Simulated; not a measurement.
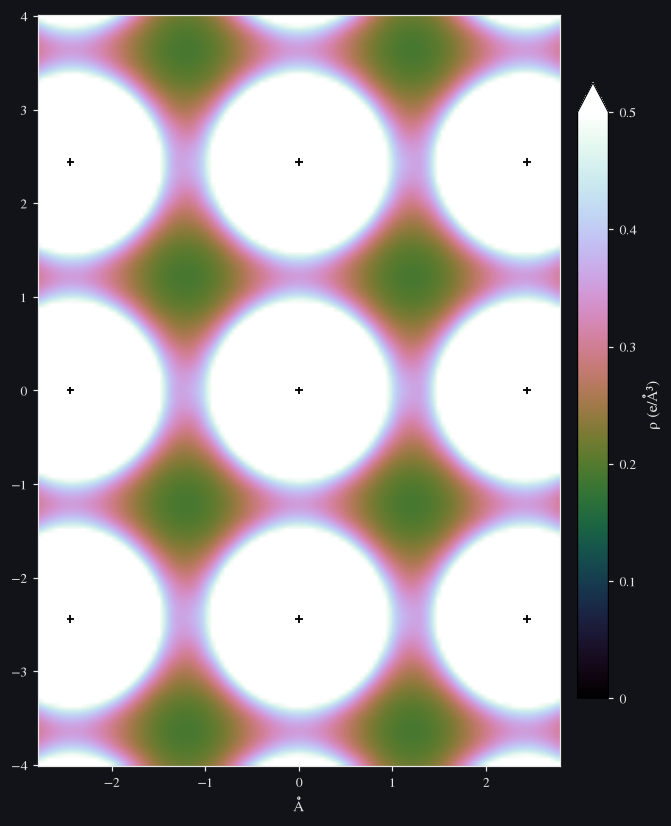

The valence charge density (pseudo) on a plane through atoms (crosses mark nuclei in the plane).

The calculation used an electronic-structure code, DFT, PBE, PAW, plane waves, scalar-relativistic.

Candidates:
A. V3S4, a = 12.60 Å, b = 3.28 Å, c = 5.87 Å, α = 90.00°, β = 115.66°, γ = 90.00°. Space group C2/m; not relaxed (largest force 0.8 eV/Å); spin-polarised.
B. Mg7CuO8 (cell with a defect), a = 4.28 Å, b = 8.56 Å, c = 4.28 Å, α = 90.00°, β = 90.00°, γ = 90.00°. Not relaxed (largest force component 1.3 eV/Å); computed pressure about −2 GPa in this cell; spin-polarised.
C. Ni, a = 2.44 Å, b = 4.88 Å, c = 2.44 Å, α = 60.00°, β = 60.00°, γ = 60.00°. Space group Fm-3m; computed pressure about 12 GPa in this cell; computed without spin polarisation.

### Which candidate gave the map?

Candidate C: Ni on the (101) plane of the calculation cell, which holds Ni. Ni–Ni (2.44 Å): the density is about 0.35 e/Å³ at the midpoint.

Run times: 3 timed runs behind this (inputs of 2 to 16 atoms) needed 6.4 to 38 s of wall time each, on 2 to 4 threads of various Arm Neoverse and Intel Xeon processors. The hosts were shared with other jobs. The program was a development build.
